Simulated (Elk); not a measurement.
## Density-of-states calculation of ZrS

The run: density-of-states calculation of ZrS (Fm-3m, 2 atoms in the cell). Method and program: DFT, LDA (Perdew-Wang), all-electron APW+lo, core hole, Dirac cores, scalar-relativistic bands, no spin polarisation (Elk 11.2.3 (patched build)).

The structure derives from an entry of the Crystallography Open Database. It belongs to a series of runs on one base structure; here: hole of 1 electron in 2s of atom 2 (S).

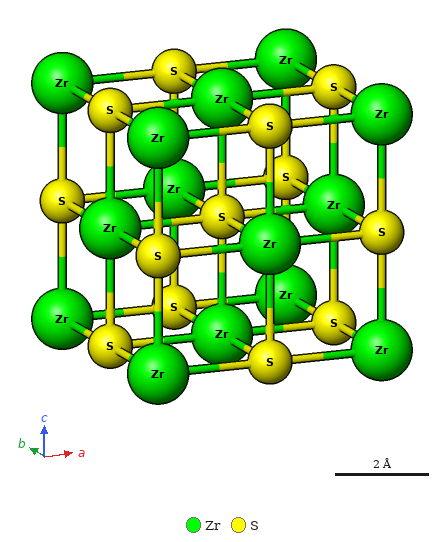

Fig. 1: The input geometry (ball-and-stick view of the cell 4 times as large as that of the calculation, set on its symmetry axes, seen slightly off an axis).

**Summary**

| quantity | value |
| --- | --- |
| outcome | converged |
| space group (tolerance 0.01 Å) | Fm-3m (225) |
| total energy | −3985.450892 hartree |
| Fermi energy | 0.406448 hartree |
| hardware | 1 thread of Intel Xeon @ 2.90GHz (Ice Lake), 64 GiB of memory available, shared host |
| wall time | 12 s |
| peak memory | 0.05 GiB |

**Input (elk.in)**
```
tasks
  0
  10

xctype
  3

rgkmax
  7.0

gmaxvr
  12.0

lmaxapw
  8

lmaxo
  6

lmaxi
  3

nrmtscf
  1.5

nempty
  10

epspot
  1e-06

epsengy
  1e-05

maxscl
  120

lradstp
  4

swidth
  0.001

sppath
  './'

avec
  0.00000000000 4.96053107714 4.96053107714
  4.96053107714 0.00000000000 4.96053107714
  4.96053107714 4.96053107714 0.00000000000

atoms
  2
  'Zr.in'
  1
  0.000000000000 0.000000000000 0.000000000000   0.000 0.000 0.000
  'S_h1.in'
  1
  0.500000000000 0.500000000000 0.500000000000   0.000 0.000 0.000

ngridk
  7 7 7

wplot
  150 100 1
  -0.45 0.75
```

Run as:
```bash
OMP_NUM_THREADS=1 elk
```

**Standard output**
```
┌─────────────────────────────────┐
│ Elk code version 11.2.3 started │
└─────────────────────────────────┘

┌──────────────────┐
│ Current task : 0 │
└──────────────────┘

┌───────────────────┐
│ Current task : 10 │
└───────────────────┘

Info(writedos):
 Total density of states written to TDOS.OUT

 Partial density of states written to PDOS_Sss_Aaaaa.OUT
 for all species and atoms

 Spin-quantisation axis :    0.000000000       0.000000000       1.000000000

 Eigenvalues of a random matrix symmetrised with the site
 symmetries in the Yₗₘ basis written to ELMIREP.OUT for all
 species and atoms. Degenerate eigenvalues correspond to
 irreducible representations of each site symmetry group

 Interstitial density of states written to IDOS.OUT

 Fermi energy is at zero in plots

 DOS units are states/Hartree/unit cell

┌──────────────────┐
│ Elk code stopped │
└──────────────────┘
```

**INFO.OUT (set-up, first and last loops)**
```
┌─────────────────────────┐
│ Elk code version 11.2.3 │
└─────────────────────────┘

All units are atomic (Hartree, Bohr, etc.)

┌─────────────────────────────────────────────────┐
│ Ground-state run starting from atomic densities │
└─────────────────────────────────────────────────┘

Lattice vectors :
   0.000000000       4.960531077       4.960531077
   4.960531077       0.000000000       4.960531077
   4.960531077       4.960531077       0.000000000

Reciprocal lattice vectors :
 -0.6333178050      0.6333178050      0.6333178050
  0.6333178050     -0.6333178050      0.6333178050
  0.6333178050      0.6333178050     -0.6333178050

Unit cell volume      :    244.1262725
Brillouin zone volume :    1.016073407

Muffin-tin inner radius fraction :   0.1000000000E-01

Nuclei treated as point charges

Species : 1 (Zr)
 parameters loaded from : Zr.in
 name : zirconium
 nuclear charge    :   -40.00000000
 electronic charge :    40.00000000
 atomic mass :    166291.1793
 muffin-tin radius :    2.550000000
 number of radial points in muffin-tin :    897
 inner part over the whole radius :   0.9470896904E-02
 number on inner part of muffin-tin    :    641
 approximate nuclear radius :   0.8202877663E-04
 number of mesh points to nuclear radius :    329
 atomic positions (lattice), magnetic fields (Cartesian) :
  1 :   0.00000000  0.00000000  0.00000000    0.00000000  0.00000000  0.00000000

Species : 2 (S_h1)
 parameters loaded from : S_h1.in
 name : sulphur
 nuclear charge    :   -16.00000000
 electronic charge :    16.00000000
 atomic mass :    58450.91931
 muffin-tin radius :    2.150000000
 number of radial points in muffin-tin :    597
 inner part over the whole radius :   0.9752664980E-02
 number on inner part of muffin-tin    :    421
 approximate nuclear radius :   0.6195814986E-04
 number of mesh points to nuclear radius :    200
 atomic positions (lattice), magnetic fields (Cartesian) :
  1 :   0.50000000  0.50000000  0.50000000    0.00000000  0.00000000  0.00000000

Total number of atoms per unit cell :    2
Total muffin-tin volume :    111.0856690
 ratio of muffin-tin to unit cell volume :   0.4550336508

Spin treatment :
 spin-unpolarised

Number of Bravais lattice symmetries :   48
Number of crystal symmetries         :   48
Crystal has inversion symmetry
Real symmetric eigensolver will be used

k-point grid :      7     7     7
k-point offset :    0.000000000       0.000000000       0.000000000
k-point set is reduced with full crystal symmetry group
Total number of k-points :       20

Muffin-tin radius times maximum |G+k| :    7.000000000
 using average radius
Maximum |G+k| for APW functions       :    2.978723404
Maximum (1/2)|G+k|²                   :    4.436396560
Maximum |G| for potential and density :    12.00000000
Constant for pseudocharge density :    8
 order of it for each species :   15  15
 order of it for pair densities of each species (exact exchange by exxq0 0: 15) :   12   7
Radial integration step length :    4

G-vector grid sizes :     27    27    27
Number of G-vectors :     7119

Maximum angular momentum used for
 APW functions            :    8
 outer part of muffin-tin :    6
 inner part of muffin-tin :    3

Total nuclear charge    :   -56.00000000
Total core charge       :    37.00000000
Total valence charge    :    19.00000000
Total excess charge     :    0.000000000
Total electronic charge :    56.00000000

Effective Wigner radius, rₛ :    1.013396254

Number of empty states         :     20
Total number of valence states :     30
Total number of core states    :     38

Third-order local-orbitals added for an l without core states : T
Total number of local-orbitals :     28

Exchange-correlation functional :      3     0     0
 Perdew-Wang/Ceperley-Alder, Phys. Rev. B 45, 13244 (1992)
 gradient requirement :    0
 local density approximation (LDA)

Smearing type :    3
 Fermi-Dirac
Smearing width :   0.1000000000E-02
Effective electronic temperature (K) :    315.7750248

Mixing type :    3
 Broyden mixing, J. Phys. A: Math. Gen. 17, L317 (1984)

Kohn-Sham potential initialised from atomic data

┌──────────────────────────────┐
│ Self-consistent loop started │
└──────────────────────────────┘

┌─────────────────┐
│ Loop number : 1 │
└─────────────────┘

Energies :
 Fermi                       :     0.26939165580799
 sum of occupied eigenvalues :     -2355.4936395751
 electron kinetic            :      4103.7120323023
 core electron kinetic       :      4016.8186302372
 Coulomb                     :     -7955.7231782904
 Coulomb potential           :     -6275.9703066847
 nuclear-nuclear             :     -499.15835371674
 electron-nuclear            :     -8648.7166665368
 Hartree                     :      1192.1518419631
 Madelung                    :     -4817.7380249481
 xc potential                :     -183.23536519273
 exchange                    :     -129.01775696448
 correlation                 :     -4.9215400260770
 electron entropic           :    -0.27531416764336E-03
 total energy                :     -3985.9507182929

Charges :
 core                        :    37.00000000
 valence                     :    19.00000000
 interstitial                :    3.510900779
 muffin-tins (core leakage)
  species : 1 (Zr)
   atom 1                    :    38.01106545     (  0.3150267823E-05)
  species : 2 (S_h1)
   atom 1                    :    14.47803377     (  0.4466361566E-04)
 total in muffin-tins        :    52.48909922
 total calculated charge     :    55.99987761
 total charge                :    56.00000000
 error                       :   0.1223878959E-03

┌─────────────────┐
│ Loop number : 2 │
└─────────────────┘

Energies :
 Fermi                       :     0.27059747183228
 sum of occupied eigenvalues :     -2355.4381416704
 electron kinetic            :      4103.6027530253
 core electron kinetic       :      4016.7403520784
 Coulomb                     :     -7955.7362243749
 Coulomb potential           :     -6275.9753085503
 nuclear-nuclear             :     -499.15835371674
 electron-nuclear            :     -8648.7378365689
 Hartree                     :      1192.1599659107
 Madelung                    :     -4817.7485700997
 xc potential                :     -183.06558614535
 exchange                    :     -129.01851669837
 correlation                 :     -4.9215614789569
 electron entropic           :    -0.27519397444739E-03
 total energy                :     -3986.0738247209

Charges :
 core                        :    37.00000000
 valence                     :    19.00000000
 interstitial                :    3.510411399
 muffin-tins (core leakage)
  species : 1 (Zr)
   atom 1                    :    38.01061426     (  0.3148969032E-05)
  species : 2 (S_h1)
   atom 1                    :    14.47897434     (  0.4463904785E-04)
 total in muffin-tins        :    52.48958860
 total calculated charge     :    55.99987760
 total charge                :    56.00000000
 error                       :   0.1224003227E-03

RMS change in Kohn-Sham potential (target) :   0.5696692027E-01 (  0.1000000000E-05)
Absolute change in total energy (target)   :   0.1231064281     (  0.1000000000E-04)

[... loops left out ...]

┌──────────────────┐
│ Loop number : 15 │
└──────────────────┘

Energies :
 Fermi                       :     0.40644844563029
 sum of occupied eigenvalues :     -2348.6353744380
 electron kinetic            :      4105.0478963398
 core electron kinetic       :      4017.2638568949
 Coulomb                     :     -7956.5137325522
 Coulomb potential           :     -6276.1931484083
 nuclear-nuclear             :     -499.15835371674
 electron-nuclear            :     -8650.0877364048
 Hartree                     :      1192.7323575694
 Madelung                    :     -4818.4171583480
 xc potential                :     -177.49012236955
 exchange                    :     -129.06204113798
 correlation                 :     -4.9227477063140
 electron entropic           :    -0.26725402807093E-03
 total energy                :     -3985.4508923107

Charges :
 core                        :    37.00000000
 valence                     :    19.00000000
 interstitial                :    3.487480642
 muffin-tins (core leakage)
  species : 1 (Zr)
   atom 1                    :    37.99678161     (  0.3041123172E-05)
  species : 2 (S_h1)
   atom 1                    :    14.51573775     (  0.4300348377E-04)
 total in muffin-tins        :    52.51251936
 total calculated charge     :    55.99987582
 total charge                :    56.00000000
 error                       :   0.1241786655E-03

RMS change in Kohn-Sham potential (target) :   0.4150114218E-08 (  0.1000000000E-05)
Absolute change in total energy (target)   :   0.7905657185E-05 (  0.1000000000E-04)

Convergence targets achieved

┌──────────────────┐
│ Loop number : 16 │
└──────────────────┘

Energies :
 Fermi                       :     0.40644844767588
 sum of occupied eigenvalues :     -2348.6353742760
 electron kinetic            :      4105.0478964848
 core electron kinetic       :      4017.2638569678
 Coulomb                     :     -7956.5137325315
 Coulomb potential           :     -6276.1931483829
 nuclear-nuclear             :     -499.15835371674
 electron-nuclear            :     -8650.0877363834
 Hartree                     :      1192.7323575687
 Madelung                    :     -4818.4171583401
 xc potential                :     -177.49012237790
 exchange                    :     -129.06204113842
 correlation                 :     -4.9227477063807
 electron entropic           :    -0.26725403152221E-03
 total energy                :     -3985.4508921456

Charges :
 core                        :    37.00000000
 valence                     :    19.00000000
 interstitial                :    3.487480635
 muffin-tins (core leakage)
  species : 1 (Zr)
   atom 1                    :    37.99678161     (  0.3041122770E-05)
  species : 2 (S_h1)
   atom 1                    :    14.51573775     (  0.4300348189E-04)
 total in muffin-tins        :    52.51251937
 total calculated charge     :    55.99987582
 total charge                :    56.00000000
 error                       :   0.1241786651E-03

┌──────────────────────────────┐
│ Self-consistent loop stopped │
└──────────────────────────────┘

Wrote STATE.OUT
```

**File EVALCORE.OUT**
```
Species :    1 (Zr), atom :    1
 n =  1, l =  0, k =  1 :   -653.2454447
 n =  2, l =  0, k =  1 :   -90.01792459
 n =  2, l =  1, k =  1 :   -82.41685393
 n =  2, l =  1, k =  2 :   -79.26704950
 n =  3, l =  0, k =  1 :   -14.24367073
 n =  3, l =  1, k =  1 :   -11.41249168
 n =  3, l =  1, k =  2 :   -10.91022579
 n =  3, l =  2, k =  2 :   -5.898170593
 n =  3, l =  2, k =  3 :   -5.806322393

Species :    2 (S_h1), atom :    1
 n =  1, l =  0, k =  1 :   -88.70825762
 n =  2, l =  0, k =  1 :   -7.962134694
 n =  2, l =  1, k =  1 :   -6.043571447
 n =  2, l =  1, k =  2 :   -5.994835997
```

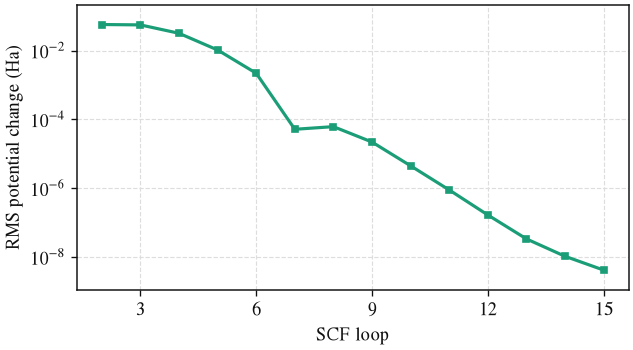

Fig. 2: Convergence of the self-consistent field: RMS potential change against the SCF loop. The residual falls almost steadily, with no more than small rises.

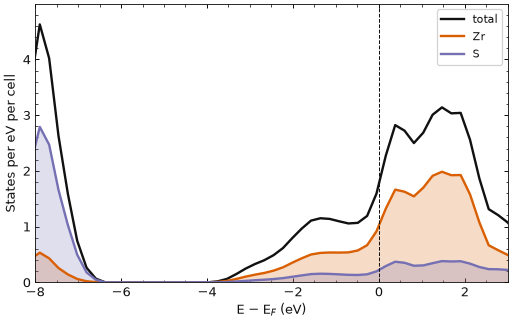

Fig. 3: Density of states (resolved by atom and angular momentum inside the muffin-tin spheres), with energies from the Fermi level.
